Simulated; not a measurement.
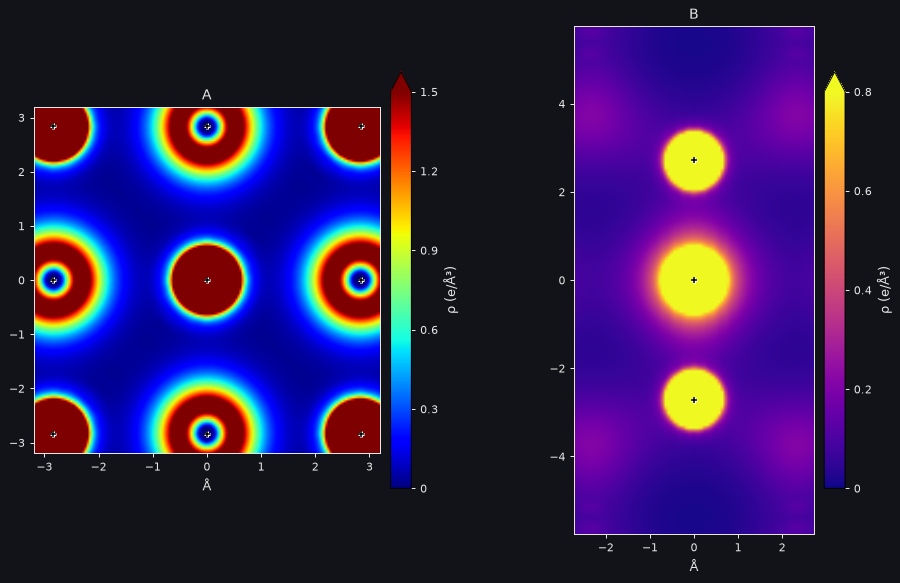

The valence pseudo-density of 2 systems, each on a plane through atoms (crosses mark nuclei in the plane).

All numbers below come from an electronic-structure code, DFT, PBE, plane waves, PAW.

System 1: NaCl, the (001) plane of the conventional cell. Space group Fm-3m; started from the measured structure prototype, which need not be the ambient phase.

```
Na Cl
1.0
     5.69419    0.00000    0.00000
     0.00000    5.69419    0.00000
     0.00000    0.00000    5.69419
Na Cl
4 4
Cartesian
  0.0000 0.0000 0.0000
  2.8471 2.8471 0.0000
  2.8471 0.0000 2.8471
  0.0000 2.8471 2.8471
  2.8471 0.0000 0.0000
  0.0000 2.8471 0.0000
  0.0000 0.0000 2.8471
  2.8471 2.8471 2.8471
```

System 2: Mg₂Ge, the (100) plane of the conventional cell. Space group R-3m; started from the antifluorite prototype, which need not be the ambient phase; changed on purpose from its base cell (epitaxial 111 strain +5.2%); computed pressure about −2 GPa in this cell.

**Match each panel to its system.**

Panel A is system 1, NaCl: the plane holds Na and Cl. Na–Cl (2.85 Å): ρ is about 0.13 e/Å³ halfway. Panel B is system 2, Mg₂Ge: the plane holds Ge and Mg. Mg–Ge (2.72 Å): ρ at the midpoint is about 0.24 e/Å³, with its minimum of 0.18 e/Å³ about 1.1 Å from Mg.

Wall times: PBE single point (3 atoms), 1.6 s on 4 threads; PBE relaxation (2 atoms), 2.9 s on 2 threads. The processor wasn't recorded. Launch command of the longer: `dft run input.yaml --threads 2 --pin off --max-ram 2211MiB --backend cpu --events-out ev --progress --plain --runs-dir out`. The times give a sense of scale, and aren't a controlled comparison. The program was a development build.
